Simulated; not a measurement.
System: ScB₂, space group P6/mmm (No. 191).

Starting cell:
```xyz
3
Lattice="3.1251 0.0000 0.0000 -1.5626 2.7064 0.0000 0.0000 0.0000 3.4882" Properties=species:S:1:pos:R:3 pbc="T T T"
Sc    0.0000    0.0000    0.0000
B     0.0000    1.8043    1.7441
B     1.5626    0.9021    1.7441
```

How it was computed, with an electronic-structure code: mode Grüneisen parameters, minus d ln(frequency) over d ln(volume), from cells at 0.98 and 1.02 times the rest volume with shape and atoms relaxed, modes matched by rank; plane waves with PAW datasets, Γ-centred k mesh. Level: PBEsol, no spin polarisation.

wave cutoff 420 eV; k mesh 18×18×12; occupations Fermi–Dirac; smearing width 0.15 eV; phonon method linear response; q mesh 1×1×1.

Predict the mode Grüneisen parameters against frequency.

They run from 0.82 to 1.95; none is negative, so every mode shown stiffens under compression.

```tsv
at	frequency (cm⁻¹)	γ
(0 0 0)	424.7	1.42
(0 0 0)	424.7	1.42
(0 0 0)	435.4	1.95
(0 0 0)	615.2	0.82
(0 0 0)	778.0	1.41
(0 0 0)	778.0	1.41
```

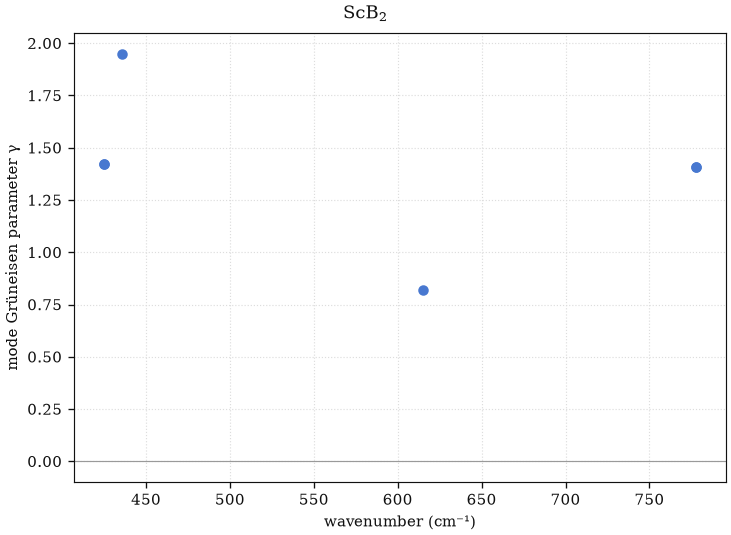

Limits of the calculation: metal sensitive to the k mesh.

Wall-clock times: PBEsol cell relaxation (3 atoms), 20 s; PBEsol fixed-volume relaxation (2 runs, 3 atoms), 19 to 20 s each; PBEsol phonon run (3 runs), 71 to 73 s each. They ran on one thread of Arm Neoverse V2. Each time covers all that its run computed. The hosts were shared, so the times are rough. The program was a development build.
